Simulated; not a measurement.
ScPt: several calculations on one system

### Relaxation

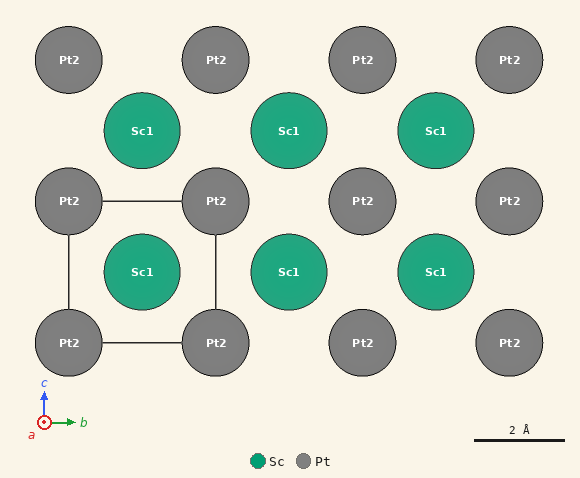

Starting structure of a crystal of ScPt (set up in P4/mmm). A spheres-only model of the cell of the calculation, repeated 1 × 3 × 2 with one cell outlined, seen along the a axis.

Case: uniaxial strain along c of -3.0 %; a, b and atoms relaxed.

These are results of DFT PBEsol, scalar-relativistic, plane waves, PAW, not measurements.

Input file:
```yaml
crystal:
  lattice:
    - [3.2847219714, 0.0, 0.0]
    - [0.0, 3.2847219714, 0.0]
    - [0.0, 0.0, 3.1624618483]
  atoms:
    - { symbol: Sc, position: [0.5, 0.5, 0.5] }
    - { symbol: Pt, position: [0.0, 0.0, 0.0] }
basis:
  ecutwfc: 420
kpoints:
  mp_grid: { grid: [16, 16, 16] }
hamiltonian:
  xc: pbesol
scf:
  occupations: { method: gaussian, width: 0.1 }
output:
  forces: true
  stress: true
  eigenvalues: true
  write_density: true
  write_potential: true
  elf: true
  volumetric_format: npy
relax:
  adjacent_minimum: "off"
  f_tol: 0.008
  max_steps: 40
  cell: { stress_tol: 0.015, fix: [c, angles] }
```

Run as
```bash
dft run input.yaml --threads 1 --pin off --max-ram 2560MiB --backend cpu --events-out ev --progress --plain --runs-dir out
```

Q: Predict the outcome.

A: After 2 accepted moves (4 points after the start) the energy has fallen by 0.7 meV per atom. All forces vanish by symmetry, so only the cell relaxes. Pressure: 2.35 GPa at the start and 0.96 GPa at the end. The line search rejected the trial step at point 1 of the run, counted from 0. At 1 point the geometry stayed and the basis and grid were re-selected for the new cell (energy shift of less than 0.05 meV per atom at most each time). No atom moves by more than 0.005 Å relative to the cell. The volume changes by +0.9 %, with a = b 3.285 → 3.299 Å (+0.4 %), c unchanged at 3.162 Å. Some distances before and after: Sc1–Sc1 3.285 → 3.299 Å, Sc1–Pt2 2.810 → 2.818 Å. The space group stays P4/mmm (No. 123). The run took 79 s on 1 thread of Arm Neoverse V1, with other jobs on the host, peak memory 0.52 GiB.

### A change

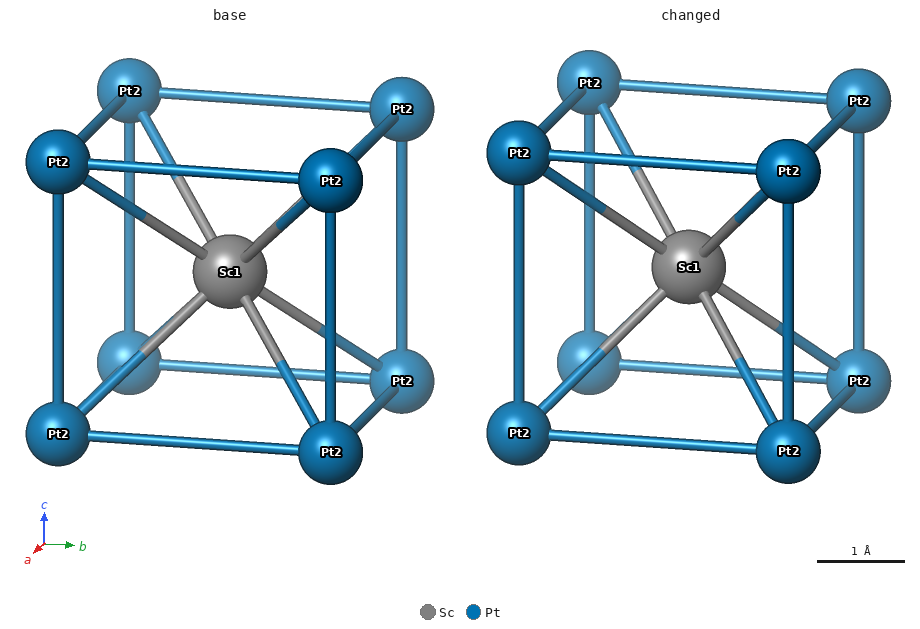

Left: crystalline ScPt (set up in Pm-3m). Right: the same structure after one change, at the same scale. Style: ball-and-stick. Shown: the cell of the calculation, slightly off an axis.

The calculation used DFT PBEsol, scalar-relativistic, plane waves, PAW. Set-up: plane-wave cutoff 420 eV; k-point mesh 16 × 16 × 16; occupations gaussian; smearing width 0.1 eV; no spin polarisation.

> What was changed?

Uniaxial strain along c, +3.0 %, is applied. The a and b axes and the atoms are relaxed.

> How do the computed properties respond?

Energy change: +4.2 meV per atom. The pressure goes from −0.2 to −1.0 GPa. The principal stresses (compression positive) are −2.9 GPa along c and none across it. The volume changes by +0.6 %, with a = b 3.260 → 3.222 Å (−1.2 %), c 3.260 → 3.358 Å (+3.0 %). The atoms keep their places relative to the cell (all moves are under 0.005 Å). Near-neighbour distances before and after: Sc–Sc 3.260 → 3.222 to 3.358 Å, Pt–Pt 3.260 → 3.222 to 3.358 Å, Pt–Sc 2.823 → 2.830 Å. The space group (tolerance 0.01 Å) goes from Pm-3m (No. 221) to P4/mmm (No. 123).

### Series

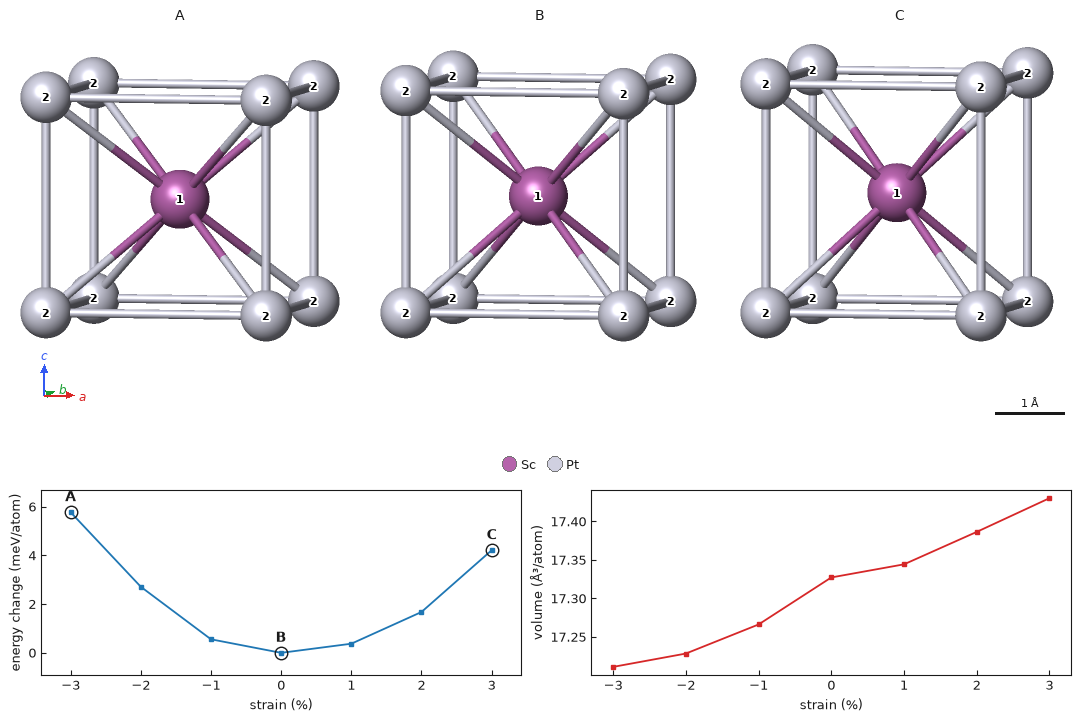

Members of a series of calculations on solid ScPt (set up in Pm-3m), marked on the first curve. A ball-and-stick model of the cell of the calculation, seen from a free direction.

These are results of DFT PBEsol, scalar-relativistic, plane waves, PAW, not measurements. (plane-wave cutoff 420 eV; k-point mesh 16 × 16 × 16; occupations gaussian; smearing width 0.1 eV; no spin polarisation)

> Describe the series.

Uniaxial strain along c; a, b and atoms relaxed. A (strain −3.0 %): energy change 5.8 meV/atom, volume 17.21 Å³ per atom. B (strain 0.0 %): energy change 0.0 meV/atom, volume 17.33 Å³ per atom. C (strain 3.0 %): energy change 4.2 meV/atom, volume 17.43 Å³ per atom. The rest compares A with C. Cell: a = b 3.299 → 3.222 Å (−2.3 %), c 3.162 → 3.358 Å (+6.2 %). Volume +1.3 %. Near-neighbour distances before and after: Sc–Sc 3.162 → 3.358 Å, Pt–Pt 3.162 → 3.358 Å, Sc–Sc 3.299 → 3.222 Å.
